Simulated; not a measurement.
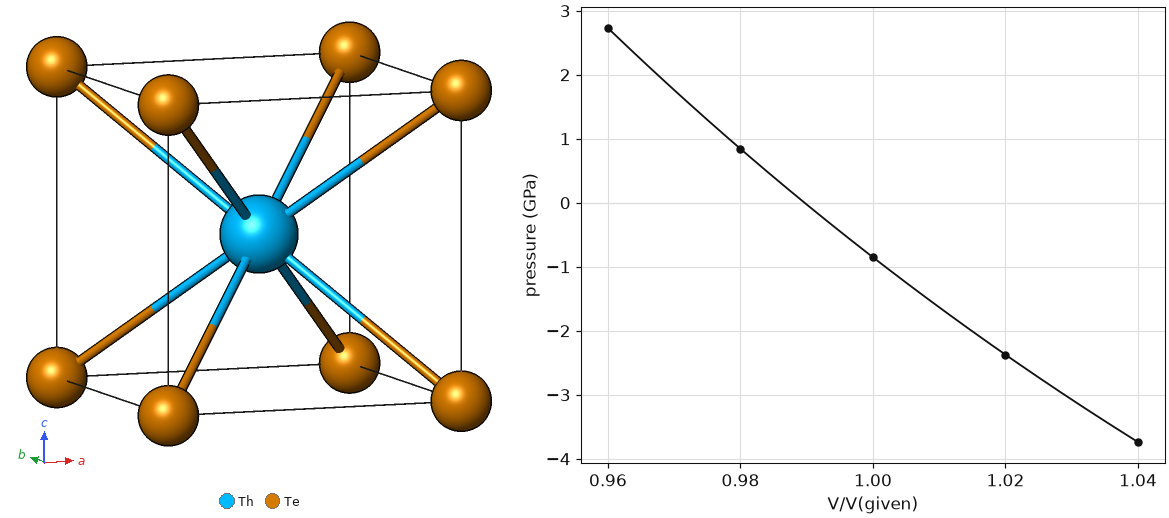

**Figure.** Pressure against V/V(given) for ThTe, space group Pm-3m (No. 221). The conventional cell is drawn beside the plot.

V(given) is 28.91 Å³/atom.

The pressure falls from 2.729 GPa at V/V(given) 0.96 to −3.740 GPa at 1.04, and changes sign near 0.99. The volume at zero pressure from a fit of the pressures is 28.6 Å³/atom. The bulk modulus from that fit is 84.2 GPa.

How it was computed, with an electronic-structure code: periodic Kohn-Sham DFT of a crystal at fixed atoms, scaled to the stated factor times the given cell; pressure positive in compression. Level: PBE, no spin-orbit coupling.

method frozen-core PAW; relativity scalar; k mesh 11×11×11; occupations Fermi–Dirac; smearing width 0.05 eV; wave cutoff 420 eV; PAW set soft_2.

Cell as given: a = 3.867 Å, b = 3.867 Å, c = 3.867 Å, α = 90.00°, β = 90.00°, γ = 90.00°; 2 atoms.

Note: no spin-orbit coupling on heavy atoms.

Run times: 5 timed runs behind this (inputs of 2 atoms) took 9.9 to 40 s of wall time each (median 11 s), on one thread (processor not recorded). The program was a development build.
